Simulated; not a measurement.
The coordinates of a crystal:

```cif
data_structure
_symmetry_space_group_name_H-M 'P 1'
_symmetry_Int_Tables_number 1
_cell_length_a 3.4467
_cell_length_b 3.4467
_cell_length_c 5.2985
_cell_angle_alpha 90.000
_cell_angle_beta 90.000
_cell_angle_gamma 120.000
_cell_volume 54.51
loop_
_atom_site_label
_atom_site_type_symbol
_atom_site_fract_x
_atom_site_fract_y
_atom_site_fract_z
_atom_site_occupancy
Hf1 Hf 0.00000 0.00000 0.00000 1
S1 S 0.66667 0.33333 0.72235 1
S2 S 0.33333 0.66667 0.27765 1
```

Question: Before looking at a picture, describe the arrangement of atoms.

Answer: The stoichiometry is HfS2. It is primitive hexagonal, space group P-3m1 (No. 164). Prototype: cadmium iodide (CdI₂, 1T) type. Atoms per cell: 3 (1 Hf, 2 S). The polyhedra are HfS6 octahedra; they share edges. About every Hf there are six S in an octahedral arrangement at 2.47 Å. S is coordinated by three Hf in a trigonal pyramidal arrangement at 2.47 Å. Some metal-metal contacts may not be counted. The contacts within bonding distance build HfS2 layers parallel to (001).

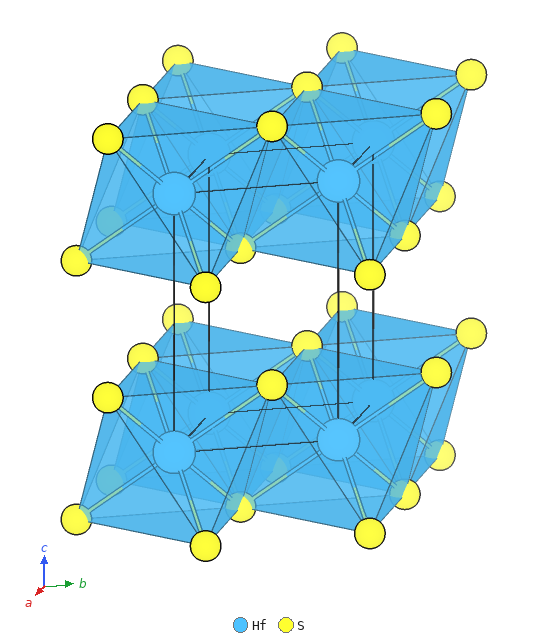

View slightly off an axis, drawn as a polyhedral model. Atoms at the boundary of the conventional unit cell (the box) are drawn once for each face, edge or corner they touch. Some neighbours outside the box are added. Colours: hafnium blue, sulfur yellow.

The structure was taken from a structure listed in the Materials Project. The cell was then strained or its atoms displaced on purpose. The atoms were relaxed in a fixed cell with DFT LDA, scalar-relativistic, plane waves, PAW.

At this level of theory the cell isn't at rest (compressed, at 8 GPa), so its distances can differ from those at equilibrium, the more so the softer the solid.

Cost: the LDA elastic-constant run behind this (3 atoms in its input) took 6.6 min of wall time on one thread of Intel Xeon Platinum 8259CL (Skylake/Cascade Lake), with a peak memory of 0.7 GiB. The command was `dft run input.yaml --threads 1 --pin off --max-ram 3072MiB --backend cpu --events-out ev --progress --plain --runs-dir out`. The host was shared, and the program was a development build.
